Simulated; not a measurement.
Consider Cr2B.

Space group I4/mcm; the calculation finds a residual pressure of about −8 GPa at this fixed cell; spin-polarised.

```xyz
12
Lattice="5.1850 0.0000 0.0000 0.0000 5.1850 0.0000 0.0000 0.0000 4.3160" Properties=species:S:1:pos:R:3 pbc="T T T"
Cr    0.8659    3.4584    0.0000
Cr    3.4584    0.8659    2.1580
Cr    1.7266    0.8659    0.0000
Cr    4.3191    3.4584    2.1580
Cr    4.3191    1.7266    0.0000
Cr    1.7266    4.3191    2.1580
Cr    0.8659    1.7266    2.1580
Cr    3.4584    4.3191    0.0000
B     0.0000    0.0000    1.0790
B     2.5925    2.5925    3.2370
B     0.0000    0.0000    3.2370
B     2.5925    2.5925    1.0790
```

All numbers below come from an electronic-structure code, DFT PBE, scalar-relativistic, plane waves, PAW.

Which states lie at the band edges, or at the Fermi level if it is a metal?

The calculation finds no gap at the Fermi level.
The states at the Fermi level: Cr 3d (95 %) by Löwdin projection on a minimal orbital set; in space Cr about 95 % and B little.

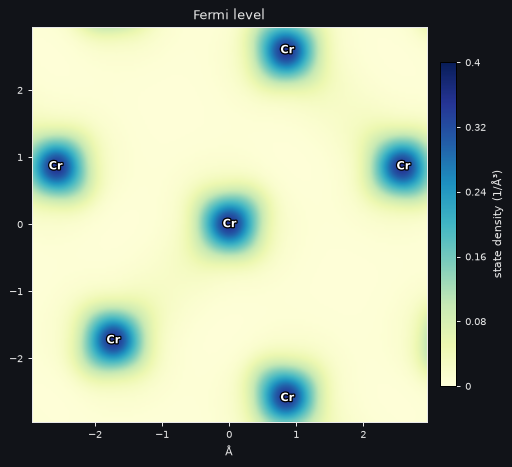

Computed densities of these states (window −0.25 to +0.25 eV about the Fermi level) on the (001) plane of the conventional cell.

The plotted fields are those of the smooth pseudo-waves, so they aren't physical inside the PAW spheres.

The run took 71 s on 2 threads of Arm Neoverse N1 (shared host), peak memory 0.7 GiB.
